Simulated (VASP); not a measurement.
**A series of single points on Zn**

System: Zn (P6₃/mmc, 2 atoms in the cell).
Method: Kohn-Sham DFT of a periodic cell, PBEsol, VASP PAW PBE potentials, recommended, no spin polarisation (VASP 6.6.1).

The 7 runs differ only in the geometry, by an even scaling of the cell at fixed fractional positions. The structure derives from an entry of the Crystallography Open Database.

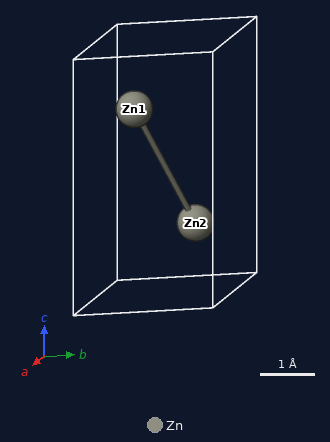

Figure 1. The structure of run 4 (ball-and-stick view of the cell of the calculation, seen slightly off an axis; atoms are numbered from 1 in the order of the input).

### INCAR of run 4
```
SYSTEM = Zn
PREC = Accurate
ENCUT = 520
EDIFF = 1E-7
ISMEAR = -1
SIGMA = 0.05
LREAL = .False.
LASPH = .True.
NELM = 100
ALGO = Normal
ISIF = 2
LWAVE = .False.
LCHARG = .False.
GGA = PS
NBANDS = 19
```

### KPOINTS of run 4
```
Automatic mesh
0
Gamma
  11 11 6
  0 0 0
```

### POSCAR of run 4
```
Zn
1.0
    2.6700000000      0.0000000000      0.0000000000
   -1.3350000000      2.3122878281      0.0000000000
    0.0000000000      0.0000000000      4.9660000000
Zn
2
Direct
    0.6666666667      0.3333333333      0.7500000000
    0.3333333333      0.6666666667      0.2500000000
```

Command:
```bash
cat potpaw_PBE.64/Zn/POTCAR > POTCAR
mpirun -np 1 vasp_std > vasp.out
```

Run 2 differs from it as follows:
```diff
-    2.6700000000      0.0000000000      0.0000000000
-   -1.3350000000      2.3122878281      0.0000000000
-    0.0000000000      0.0000000000      4.9660000000
+    2.6339144954      0.0000000000      0.0000000000
+   -1.3169572477      2.2810368644      0.0000000000
+    0.0000000000      0.0000000000      4.8988836645
```

### Results, with one run withheld

| run | volume per atom (Å³) | free energy per atom, from the lowest run given (meV) | pressure (GPa) |
| --- | --- | --- | --- |
| 1 | 14.410 | 0.00 | −0.66 |
| 2 | 14.716 | ? | ? |
| 3 | 15.023 | 9.11 | −3.95 |
| 4 | 15.330 | 17.98 | −5.30 |
| 5 | 15.636 | 29.25 | −6.47 |
| 6 | 15.943 | 42.63 | −7.49 |
| 7 | 16.249 | 57.82 | −8.37 |

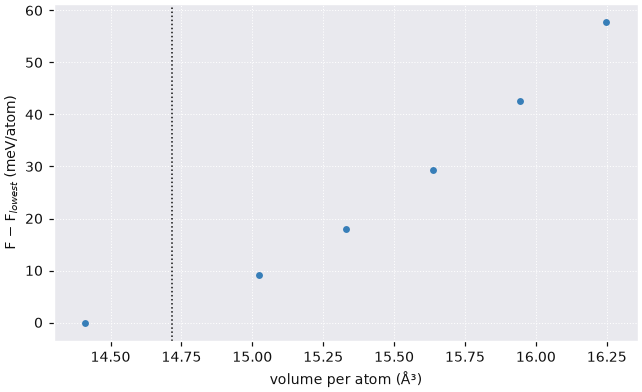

Figure 2. Free energy per atom of the runs given; the dotted line marks run 2.

What should run 2 give?

A cubic polynomial in V^(−2/3) (the Birch–Murnaghan form), fitted to the 6 runs given, misses them by at most 0.01 meV per atom. With x = V^(−2/3) − 0.16147 Å⁻², it reads F = 20.786 − 5024.2 x + 2.9152e+05 x² + 1.0639e+06 x³ (meV per atom). At run 2 it gives 2.98 meV per atom, and the run itself gives 2.99. The slope of the fit gives a pressure −dF/dV of −2.41 GPa there, and the run prints −2.43 GPa. The fit has no minimum inside this range.

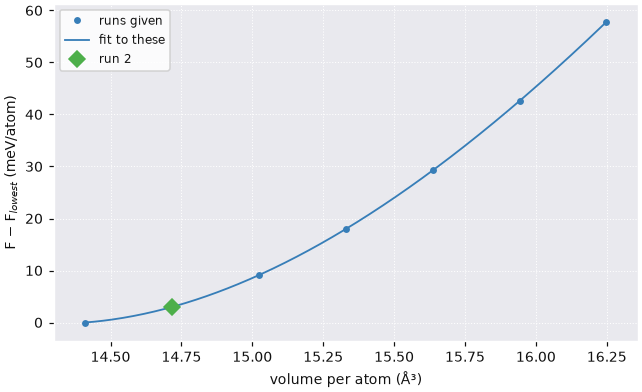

Figure 3. The fit and the withheld run.

### OSZICAR and lines of OUTCAR (run 2)
```
N       E                     dE             d eps       ncg     rms          rms(c)
DAV:   1     0.112850370514E+03    0.11285E+03   -0.12365E+04  2520   0.201E+03
DAV:   2     0.166348735247E+01   -0.11119E+03   -0.10740E+03  2444   0.296E+02
DAV:   3    -0.342940357521E+01   -0.50929E+01   -0.50727E+01  2708   0.699E+01
DAV:   4    -0.345987102697E+01   -0.30467E-01   -0.30460E-01  2739   0.563E+00
DAV:   5    -0.345990821870E+01   -0.37192E-04   -0.37191E-04  2674   0.174E-01    0.445E+00
DAV:   6    -0.317053743106E+01    0.28937E+00   -0.11413E+00  2710   0.230E+01    0.320E+00
DAV:   7    -0.315651037139E+01    0.14027E-01   -0.42013E-02  3120   0.350E+00    0.167E+00
DAV:   8    -0.314946895238E+01    0.70414E-02   -0.20852E-03  3298   0.665E-01    0.549E-02
DAV:   9    -0.314942977532E+01    0.39177E-04   -0.25329E-04  3322   0.215E-01    0.352E-02
DAV:  10    -0.314943425663E+01   -0.44813E-05   -0.21005E-05  2568   0.392E-02    0.311E-03
DAV:  11    -0.314943405344E+01    0.20319E-06   -0.66537E-07  2734   0.140E-02    0.212E-03
DAV:  12    -0.314943378009E+01    0.27335E-06   -0.15950E-08  1425   0.221E-03    0.404E-04
DAV:  13    -0.314943379407E+01   -0.13982E-07   -0.69192E-09  1369   0.106E-03
   1 F= -.31494338E+01 E0= -.31470826E+01  d E =-.470242E-02
[... from OUTCAR:]
  free energy    TOTEN  =        -3.14943379 eV
  energy without entropy =       -3.14473138  energy(sigma->0) =       -3.14708259
 E-fermi :   3.0283     XC(G=0): -11.8737     alpha+bet : -7.6927
  free  energy   TOTEN  =        -3.1494337941 eV
  energy  without entropy=       -3.1447313783  energy(sigma->0) =       -3.14708259
```

Wall time of the runs with 2 atoms in the input: PBEsol equation of state (6 runs), 37 to 49 s each; PBEsol single point, 41 s. They ran on one MPI rank of Intel Xeon Platinum 8375C (Ice Lake). The times give a sense of scale, and aren't a controlled comparison. The hosts were shared, so the times are rough.
